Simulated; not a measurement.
System: ZrO₂, space group P4_2/nmc (No. 137), 6 atoms in the cell.

```
Zr O
1.0
     3.62103    0.00000    0.00000
     0.00000    3.62103    0.00000
     0.00000    0.00000    5.28282
Zr O
2 4
Direct
  0.00000 0.00000 0.00000
  0.50000 0.50000 0.50000
  0.00000 0.50000 0.19278
  0.00000 0.50000 0.69278
  0.50000 0.00000 0.30722
  0.50000 0.00000 0.80722
```

Level of theory: DFT PBE, scalar-relativistic, plane waves, PAW, no spin polarisation, 6×6×6 k mesh.

What does the optical spectrum look like?

The smallest direct gap is 4.13 eV; Im ε reaches a twentieth of its peak at about 4.2 eV. The most prominent peaks of Im ε (xx = yy) lie at 5.8 eV (11) and 7.6 eV (11). For zz they lie at 7.5 eV (11) and 8.4 eV (11). Two diagonal components agree and the third differs: the response is uniaxial. It doesn't absorb visible light: direct transitions start above 3.2 eV, in the ultraviolet.

Independent particles: no excitons or local fields.

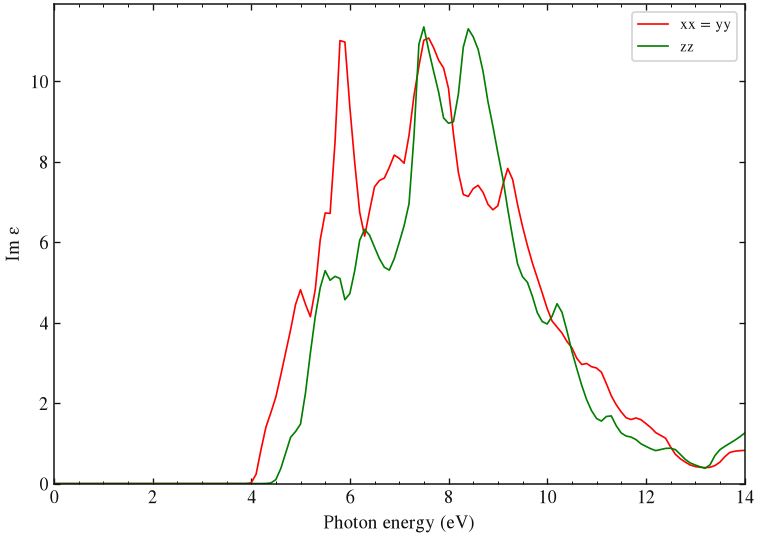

Imaginary part of the dielectric function from interband transitions, 10×10×8 mesh, 0.1 eV broadening.

Run time: the PBE single point behind this (6 atoms in its input) took 40 s of wall time on one thread of AMD EPYC 9R45 (Zen 5), with a peak memory of 1.7 GiB. The command was `dft run input.yaml --threads 1 --pin off --max-ram 3072MiB --backend cpu --events-out ev --progress --plain --runs-dir out`. The host was shared, and the program was a development build.
